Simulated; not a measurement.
# TiOs (Pm-3m): equation of state

How stiff is TiOs in PBEsol, and what volume does it want? The cell is scaled to several volumes.

Everything below comes from runs of the program. Logs are shortened: lines on timing, memory, paths and dates and some standing lists are left out, and cuts for length are marked.

### 1 Starting point

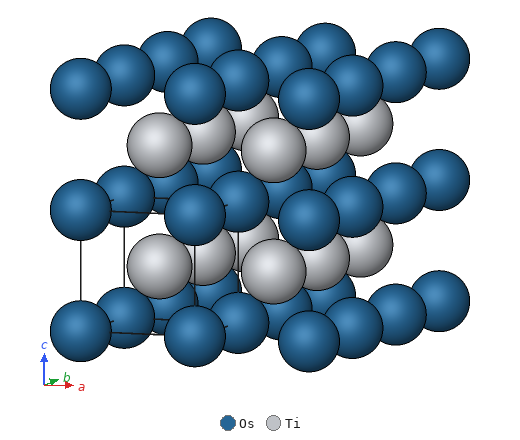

The structure, seen slightly off an axis (osmium blue, titanium light grey).

### 2 Single point, PBEsol, 13.73 Å³/atom (volume scaled by 0.94)

The input, input.yaml:

```yaml
crystal:
  lattice:
    - [3.0171252148, 0.0, 0.0]
    - [0.0, 3.0171252148, 0.0]
    - [0.0, 0.0, 3.0171252148]
  atoms:
    - { symbol: Os, position: [0.0, 0.0, 0.0] }
    - { symbol: Ti, position: [0.5, 0.5, 0.5] }
hamiltonian:
  xc: pbesol
  pseudopotentials: { kind: paw }
kpoints:
  mp_grid: { grid: [9, 9, 9] }
scf:
  occupations: { method: fermi_dirac, width: 0.05 }
output:
  forces: true
  stress: true
  eigenvalues: true
```

Potentials or basis: built-in PAW.

On the command line:

```sh
$ dft run input.yaml --threads 2 --pin off --max-ram 5632MiB --backend cpu --events-out ev --progress --plain --runs-dir out
```

The program printed:

```text
Warning: RAYON_NUM_THREADS=2 ignored (pool sized by the plan → 2); use --threads N
Engine: dft, x86_64-unknown-linux-gnu
Pseudopotentials: kind: paw
Pseudopotential: Os, paw, valence charge 16, recommended cutoff 420 eV (normal), Os.paw
Pseudopotential: Ti, paw, valence charge 12, recommended cutoff 420 eV (normal), Ti.paw
Functional definition: PBEsol
  exchange = pbesol_x
  correlation = pbesol_c
Crystal: 2 atoms, lattice volume = 27.465 Å³
Basis set: ecut = 420 eV, 515 PW (Γ), exchange–correlation on 48×48×48 points (8 copies of the dense FFT grid, shifted against one another)
Bands: 18, of which v1, the nominal top of the filled ones, is band 14 counted from 1 (13 counted from 0)
Symmetry: 48 space group operations
Space group: Pm-3m (ITA 221), of the structure as read, at distance tolerance 3.0e-5 Å
k-points: 35 of 729
Non-local potential: Os, projectors of the file, l = 0: 3, l = 1: 2, l = 2: 2, l = 3: 1
Non-local potential: Ti, projectors of the file, l = 0: 3, l = 1: 2, l = 2: 3, l = 3: 1
PAW form: soft (Blöchl's): semilocal exchange-correlation on the pseudo side does not see the compensation charge
PAW frozen core: Os, regenerated for the run's functional, and the local potential with it (the file was generated under x = pbe(κ = 0.804, μ = 0.2195149727645171), c = pbe(β = 0.06672455060314922))
PAW frozen core: Ti, regenerated for the run's functional, and the local potential with it (the file was generated under x = pbe(κ = 0.804, μ = 0.2195149727645171), c = pbe(β = 0.06672455060314922))
PAW one-centre angular grid: Os, 590 points (default); XC on 64 Gauss nodes
PAW one-centre angular grid: Ti, 590 points (default); XC on 64 Gauss nodes
Initial density: superposition of atomic densities (neutral atoms: chi_scale 0, normalization atom), corrected by the library's trained network
Initial wavefunctions: pseudopotential atomic-orbital guess
Functional: x = pbesol(κ = 0.804, μ = 0.12345679012345678), c = pbesol(β = 0.046)
SCF iter   1: F=—  HF=-13726.309436 eV  |F-HF|=—  |Δ(HF+E_count)|=         —  Δρ=6.67e-3  dr2=1.12e-2  ethr=1.77e-3  ⟨swp⟩=4.0  Hψ=2528  notcnv=0
preconditioner: auto → none  [metal: Δε(μ)=0.122 eV  Ē_g=5.331 eV  σ=0.050 eV  W_gap=0.49  n_scr=6 (ndim 8)  ℏωp=24.5 eV  f_vac=0.000  D(μ)=0.60/eV (n_scr^D=0)  sad-step TF]
SCF iter   2: F=—  HF=-13726.308212 eV  |F-HF|=—  |Δ(HF+E_count)|=   1.22e-3  Δρ=3.67e-3  dr2=3.95e-3  ethr=4.00e-5  ⟨swp⟩=2.0  Hψ=1041  notcnv=0
SCF iter   3: F=—  HF=-13726.307636 eV  |F-HF|=—  |Δ(HF+E_count)|=   5.77e-4  Δρ=3.49e-4  dr2=2.89e-5  ethr=1.41e-5  ⟨swp⟩=2.0  Hψ=887  notcnv=0
SCF iter   4: F=—  HF=-13726.307623 eV  |F-HF|=—  |Δ(HF+E_count)|=   1.25e-5  Δρ=9.50e-5  dr2=1.77e-6  ethr=1.03e-7  ⟨swp⟩=2.0  Hψ=1087  notcnv=0
SCF iter   5: F=—  HF=-13726.307623 eV  |F-HF|=—  |Δ(HF+E_count)|=   3.05e-7  Δρ=2.37e-5  dr2=1.05e-7  ethr=6.33e-9  ⟨swp⟩=2.1  Hψ=952  notcnv=0
SCF iter   6: F=-13726.307623 eV  HF=-13726.307623 eV  |F-HF|=7.17e-10  |Δ(HF+E_count)|=   1.42e-9  Δρ=2.91e-6  dr2=1.68e-9  ethr=3.57e-10  ⟨swp⟩=4.8  Hψ=2397  notcnv=0
SCF 1 converged in 6 iterations: F = -13726.307623 eV  dr2 = 1.68e-9
SCF converged after 6 iterations
Free energy (F): -13726.307623 eV
Harris-Foulkes:  -13726.307623 eV  (|F-HF|=7.17e-10)
Internal energy: -13726.302992 eV  (E = F + TS)
E sigma→0 (E₀):  -13726.305307 eV
Entropy (-TS):   -0.004631 eV (-2.316 meV/atom)
Fermi energy:    21.697627 eV
--- Per-component energies (eV) ---
  E_band       = -187.345109
  E_kinetic    = 841.007171
  E_local      = -1487.198550  (includes V_loc(G=0)·N_el)
  E_nonlocal   = 9.275201
  E_hartree    = 620.629516
  E_xc         = -364.810772
  E_vxc        = -409.095563  (∫ρ·V_xc dr)
  E_paw        = -9902.463177  (= ΣΔE_a)
  E_vpaw       = -382.590602  (= ΣTr[D̂ρ^β])
  E_aug_tail   = 0.000040  (compensation charges beyond the density's cutoff)
  E_ewald      = -3443.129737
  E_core_change = 0.387317  (= ΣΔE_core)
  E_smearing   = -0.004631  (= −TS)
  E_closure    = -0.000000  (closes the sum)
  Σ components = -13726.307623   (vs F -13726.307623, Δ=0.00e0)
--- Forces (eV/Å), atoms counted from 1 ---
  atom   1  Os    -0.00000000     0.00000000     0.00000000
  atom   2  Ti     0.00000000     0.00000000     0.00000000
  max |Σ_I F_I| component: 8.28e-30 eV/Å
--- Stress (GPa, compression-positive) ---
       12.935615      -0.000000       0.000000
       -0.000000      12.935615       0.000000
        0.000000       0.000000      12.935615
  P = ⅓ Tr σ = 12.9356 GPa (129.356 kbar)
--- Band table (eV; the first three rows and the last of 35) ---
  k-point 0: bands = ["-64.2477", "-34.8676", "-23.6271", "-23.6271", "-23.6271", "-11.1153", "-11.1153", "-11.1153", "12.8675", "15.9350", "15.9350", "20.2732", "20.2732", "20.2732", "23.6941", "23.6941", "25.7395", "25.7395"]
  k-point 1: bands = ["-64.2468", "-34.8653", "-23.6474", "-23.6243", "-23.6243", "-11.1547", "-11.1161", "-11.1161", "13.1551", "16.0714", "16.1637", "20.2209", "20.2209", "20.3807", "23.3867", "23.8015", "25.1209", "25.1209"]
  k-point 2: bands = ["-64.2445", "-34.8592", "-23.6985", "-23.6172", "-23.6172", "-11.2533", "-11.1183", "-11.1183", "13.9478", "16.4640", "16.7804", "20.1049", "20.1049", "20.6881", "22.5824", "23.9853", "23.9853", "24.0657"]
  k-point 34: bands = ["-64.2254", "-34.7840", "-23.7758", "-23.7744", "-23.7744", "-11.3698", "-11.3698", "-11.3641", "17.6707", "17.8404", "17.8404", "19.8569", "19.9527", "19.9527", "23.2525", "23.2525", "24.9182", "24.9182"]
```

It took 0.76 s on 2 threads of Intel Xeon Platinum 8375C at 2.90GHz (Ice Lake), shared host; peak memory 0.37 GiB.

What came out:

* Free energy: -13726.3076 eV
* Pressure: 12.9 GPa
* Band gap on the k mesh: none (metal or under the smearing width)

### 3 Single point, PBEsol, 14.02 Å³/atom (volume scaled by 0.96)

input.yaml: that of step 2 with these lines changed.

```diff
@@ -2,5 +2,5 @@
   lattice:
-    - [3.0171252148, 0.0, 0.0]
-    - [0.0, 3.0171252148, 0.0]
-    - [0.0, 0.0, 3.0171252148]
+    - [3.0383732756, 0.0, 0.0]
+    - [0.0, 3.0383732756, 0.0]
+    - [0.0, 0.0, 3.0383732756]
   atoms:
@@ -19 +19,5 @@
   eigenvalues: true
+  write_density: true
+  write_potential: true
+  elf: true
+  volumetric_format: npy
```

Potentials or basis: built-in PAW.

On the command line:

```sh
$ dft run input.yaml --threads 2 --pin off --max-ram 5632MiB --backend cpu --events-out ev --progress --plain --runs-dir out
```

Run time: 0.94 s. Hardware: 2 threads of Intel Xeon Platinum 8375C at 2.90GHz (Ice Lake), shared host; peak memory 0.38 GiB.

The run converged. Its results:

| Item | Value |
| --- | --- |
| Free energy | -13726.3428 eV |
| Pressure | 6.5 GPa |
| Band gap on the k mesh | none (metal or under the smearing width) |

### 4 Single point, PBEsol, 14.32 Å³/atom (volume scaled by 0.98)

input.yaml: that of step 3 with these lines changed.

```diff
@@ -2,5 +2,5 @@
   lattice:
-    - [3.0383732756, 0.0, 0.0]
-    - [0.0, 3.0383732756, 0.0]
-    - [0.0, 0.0, 3.0383732756]
+    - [3.0593282362, 0.0, 0.0]
+    - [0.0, 3.0593282362, 0.0]
+    - [0.0, 0.0, 3.0593282362]
   atoms:
```

On the command line:

```sh
$ dft run input.yaml --threads 2 --pin off --max-ram 5632MiB --backend cpu --events-out ev --progress --plain --runs-dir out
```

Run time: 0.95 s. Hardware: 2 threads of Intel Xeon Platinum 8375C at 2.90GHz (Ice Lake), shared host; peak memory 0.36 GiB.

It converged, with:

```
Free energy            : -13726.3557 eV
Pressure               : 0.7 GPa
Band gap on the k mesh : none (metal or under the smearing width)
```

### 5 Single point, PBEsol, 14.61 Å³/atom

The input, input.yaml:

```yaml
crystal:
  lattice:
    - [3.08, 0.0, 0.0]
    - [0.0, 3.08, 0.0]
    - [0.0, 0.0, 3.08]
  atoms:
    - { symbol: Os, position: [0.0, 0.0, 0.0] }
    - { symbol: Ti, position: [0.5, 0.5, 0.5] }
hamiltonian:
  xc: pbesol
  pseudopotentials: { kind: paw }
kpoints:
  mp_grid: { grid: [9, 9, 9] }
scf:
  occupations: { method: fermi_dirac, width: 0.05 }
output:
  forces: true
  stress: true
  eigenvalues: true
```

On the command line:

```sh
$ dft run input.yaml --threads 2 --pin off --max-ram 5632MiB --backend cpu --events-out ev --progress --plain --runs-dir out
```

Wall time 0.78 s (2 threads of Intel Xeon Platinum 8375C at 2.90GHz (Ice Lake), shared host); peak memory 0.37 GiB.

It converged, with:

- Free energy: -13726.3488 eV
- Pressure: -4.4 GPa
- Band gap on the k mesh: none (metal or under the smearing width)

### 6 Single point, PBEsol, 14.90 Å³/atom (volume scaled by 1.02)

input.yaml: that of step 5 with these lines changed.

```diff
@@ -2,5 +2,5 @@
   lattice:
-    - [3.08, 0.0, 0.0]
-    - [0.0, 3.08, 0.0]
-    - [0.0, 0.0, 3.08]
+    - [3.1003979454, 0.0, 0.0]
+    - [0.0, 3.1003979454, 0.0]
+    - [0.0, 0.0, 3.1003979454]
   atoms:
```

Potentials or basis: built-in PAW.

On the command line:

```sh
$ dft run input.yaml --threads 2 --pin off --max-ram 5632MiB --backend cpu --events-out ev --progress --plain --runs-dir out
```

It took 0.88 s on 2 threads of Intel Xeon Platinum 8375C at 2.90GHz (Ice Lake), shared host; peak memory 0.36 GiB.

Results (log left out):

```
Free energy            : -13726.3240 eV
Pressure               : -9.1 GPa
Band gap on the k mesh : none (metal or under the smearing width)
```

### 7 Single point, PBEsol, 15.19 Å³/atom (volume scaled by 1.04)

input.yaml: that of step 6 with these lines changed.

```diff
@@ -2,5 +2,5 @@
   lattice:
-    - [3.1003979454, 0.0, 0.0]
-    - [0.0, 3.1003979454, 0.0]
-    - [0.0, 0.0, 3.1003979454]
+    - [3.1205309638, 0.0, 0.0]
+    - [0.0, 3.1205309638, 0.0]
+    - [0.0, 0.0, 3.1205309638]
   atoms:
@@ -19 +19,5 @@
   eigenvalues: true
+  write_density: true
+  write_potential: true
+  elf: true
+  volumetric_format: npy
```

On the command line:

```sh
$ dft run input.yaml --threads 2 --pin off --max-ram 5632MiB --backend cpu --events-out ev --progress --plain --runs-dir out
```

Wall time 1.1 s (2 threads of Intel Xeon Platinum 8375C at 2.90GHz (Ice Lake), shared host); peak memory 0.38 GiB.

Results (log left out):

| Item | Value |
| --- | --- |
| Free energy | -13726.2831 eV |
| Pressure | -13.3 GPa |
| Band gap on the k mesh | none (metal or under the smearing width) |

### 8 Single point, PBEsol, 15.49 Å³/atom (volume scaled by 1.06)

The input, input.yaml:

```yaml
crystal:
  lattice:
    - [3.1404074931, 0.0, 0.0]
    - [0.0, 3.1404074931, 0.0]
    - [0.0, 0.0, 3.1404074931]
  atoms:
    - { symbol: Os, position: [0.0, 0.0, 0.0] }
    - { symbol: Ti, position: [0.5, 0.5, 0.5] }
hamiltonian:
  xc: pbesol
  pseudopotentials: { kind: paw }
kpoints:
  mp_grid: { grid: [9, 9, 9] }
scf:
  occupations: { method: fermi_dirac, width: 0.05 }
output:
  forces: true
  stress: true
  eigenvalues: true
```

On the command line:

```sh
$ dft run input.yaml --threads 2 --pin off --max-ram 5632MiB --backend cpu --events-out ev --progress --plain --runs-dir out
```

It took 0.77 s on 2 threads of Intel Xeon Platinum 8375C at 2.90GHz (Ice Lake), shared host; peak memory 0.36 GiB.

The run converged. Its results:

```yaml
Free_energy: -13726.2278 eV
Pressure: -17.0 GPa
Band_gap_on_the_k_mesh: none (metal or under the smearing width)
```

### 9 Equation of state, PBEsol

Potentials or basis: built-in PAW.

This step only gathers the single runs of the series.

What came out:

* Equilibrium volume: 14.36 Å³/atom
* Bulk modulus: 264 GPa
* Pressure derivative of the bulk modulus: 4.3

Energy against volume, from the lowest point:
| volume (Å³/atom) | energy (meV/atom) |
| --- | --- |
| 13.733 | 24.05 |
| 14.025 | 6.46 |
| 14.317 | 0.00 |
| 14.609 | 3.48 |
| 14.901 | 15.89 |
| 15.193 | 36.32 |
| 15.486 | 63.97 |

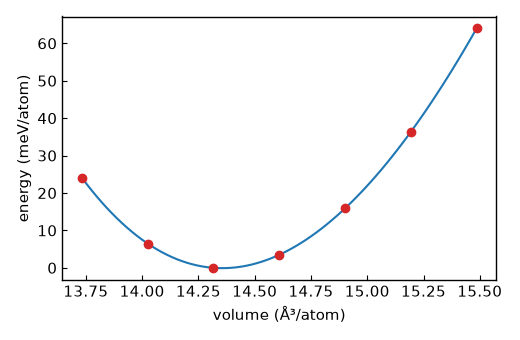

The points and the Birch-Murnaghan fit.

The run has no spin-orbit coupling, so splittings on Os are missing. Zero-point motion and thermal expansion aren't in these numbers.
